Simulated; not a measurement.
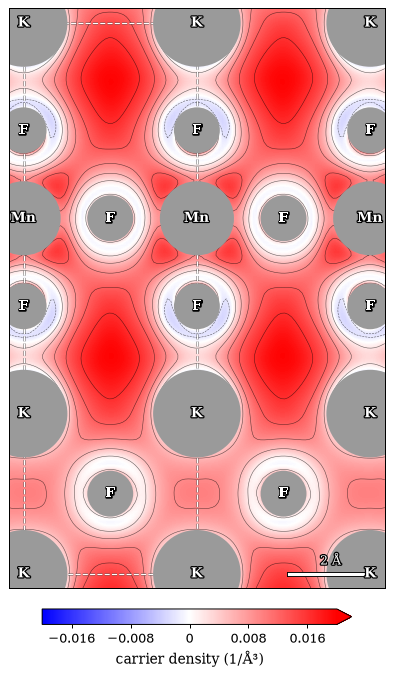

Figure. K2MnF4. Where the extra electron sits when 0.2 electron is added to the 7-atom cell of the calculation (uniform compensating background, atoms fixed); the change of density for each carrier, counted positive where the carrier is: a map on the (010) plane of the conventional cell, with grey discs over the atomic cores. Cores are masked to 1.0 Å (K), 0.9 Å (Mn) and 0.6 Å (F).

Space group I4/mmm; the calculation finds a residual pressure of about 4 GPa at this fixed cell; spin-polarised. Effective Hubbard U: 3.9 eV on Mn d. The cell comes from a database of computed structures, not from a measurement.

Method: DFT PBE+U, scalar-relativistic, plane waves, PAW.

Core electrons are frozen (PAW), so the fields are smoothed inside the atomic spheres.

```yaml
crystal:
  lattice:
    - [4.15452, 0.00000, 0.00000]
    - [0.00000, 4.15452, 0.00000]
    - [0.00000, 0.00000, 13.20523]
  atoms:
    - { symbol: K, position: [0.00000, 0.00000, 0.35460] }
    - { symbol: K, position: [0.50000, 0.50000, 0.85460] }
    - { symbol: K, position: [0.50000, 0.50000, 0.14540] }
    - { symbol: K, position: [0.00000, 0.00000, 0.64540] }
    - { symbol: Mn, position: [0.00000, 0.00000, 0.00000] }
    - { symbol: Mn, position: [0.50000, 0.50000, 0.50000] }
    - { symbol: F, position: [0.00000, 0.00000, 0.15976] }
    - { symbol: F, position: [0.50000, 0.50000, 0.65976] }
    - { symbol: F, position: [0.50000, 0.50000, 0.34024] }
    - { symbol: F, position: [0.00000, 0.00000, 0.84024] }
    - { symbol: F, position: [0.00000, 0.50000, 0.00000] }
    - { symbol: F, position: [0.50000, 0.00000, 0.50000] }
    - { symbol: F, position: [0.50000, 0.00000, 0.00000] }
    - { symbol: F, position: [0.00000, 0.50000, 0.50000] }
```

**Where does the doped charge go?**

Summed over atomic cells sized by the Bader volumes, the added electron divides as F about 55 %, K about 35 % and Mn little; these cells fill 35 % (K), 10 % (Mn) and 55 % (F) of the volume, so no element is strongly preferred.
Over the whole cell, outside the cores, it is densest 2.3 Å from a fluorine nucleus and 2.4 Å from a potassium one.
The counter-flow of charge adds up to under 0.1 e for each carrier.
These are shares of the net change, screening included; the states that take the carrier can be more concentrated.
The cell's moment goes from 5.00 to 5.08 μB.

Of two timed runs behind this (inputs of 7 atoms), the shorter took 71 s of wall time and the longer 86 s, on 2 threads of Arm Neoverse N1. Launch command: `dft run input.yaml --threads 2 --pin off --max-ram 4096MiB --backend cpu --events-out ev --progress --plain --runs-dir out`. The hosts were shared with other jobs. The program was a development build.
